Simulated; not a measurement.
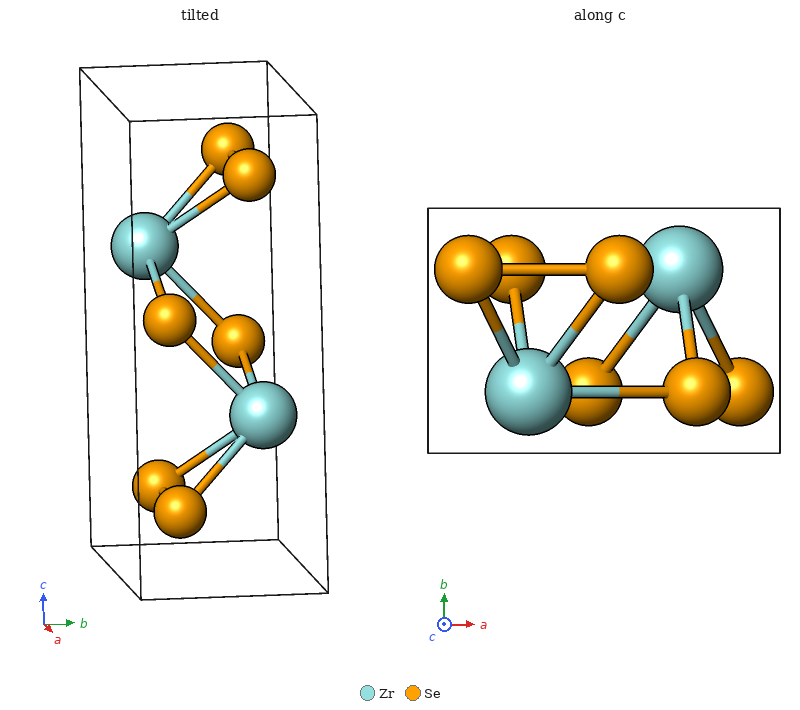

Ball-and-stick representation of a periodic structure, projected slightly off an axis and along the c axis. One conventional unit cell is framed, with atoms on its boundary repeated.

ZrSe3, space group P2_1/m (No. 11), a = 5.457 Å, b = 3.764 Å, c = 9.480 Å, α = 90.00°, β = 97.62°, γ = 90.00°. The structure comes from a structure as deposited in the Crystallography Open Database. Earlier steps of the study may have refined or changed the cell and positions. It went into a calculation with the program.

This one geometry was computed with an electronic-structure code (DFT, plane waves, PAW) at five levels of theory: PBE, r2SCAN, HSE06, PBE0 and PBE with spin-orbit coupling.

Q: Which level gives the highest pressure at this volume, and what does that say about its equilibrium volume?

A: Highest: PBE (1.7 GPa) and PBE with spin-orbit coupling (1.8 GPa), which points to the largest equilibrium volume. Lowest, with the smallest volume: HSE06 (0.0 GPa) and PBE0 (-0.1 GPa). Levels within 0.5 GPa of each other can't be told apart.

Q: How does the band gap change with the level of theory?

A: PBE with spin-orbit coupling: a gap of 0.33 eV, indirect; PBE: a gap of 0.39 eV, indirect; r2SCAN: a gap of 0.66 eV, indirect; HSE06: a gap of 1.09 eV, indirect; PBE0: a gap of 1.76 eV, indirect.

Q: Collect the results in a table.

A:
| level | cutoff (eV) | k-mesh of the run's cell | gap (eV) | pressure (GPa) |
| --- | --- | --- | --- | --- |
| PBE | 420 | 6×8×4 | 0.39 | 1.7 |
| r2SCAN | 500 | 6×8×4 | 0.66 | 0.9 |
| HSE06 | 420 | 4×4×2 | 1.09 | 0.0 |
| PBE0 | 420 | 4×4×2 | 1.76 | -0.1 |
| PBE with spin-orbit coupling | 420 | 6×8×4 | 0.33 | 1.8 |

Gaps are taken on the k-mesh, the band path or extra points of each run.

Cost: 5 timed runs behind this (inputs of 8 atoms) took 26 s to 3.1 min of wall time each (median 39 s), on 2 threads of AMD EPYC 7R13 (Zen 3), plus one NVIDIA H100 GPU for 3 of the runs. Of these: PBE band structure, 31 s on 2 threads; r2SCAN single point, 39 s on 2 threads; HSE06 single point, 68 s on one NVIDIA H100 GPU, with 2 threads; PBE0 single point, 3.1 min on one NVIDIA H100 GPU, with 2 threads. The times give a sense of scale, and aren't a controlled comparison. The hosts were shared, so the times are rough. The program was a development build.
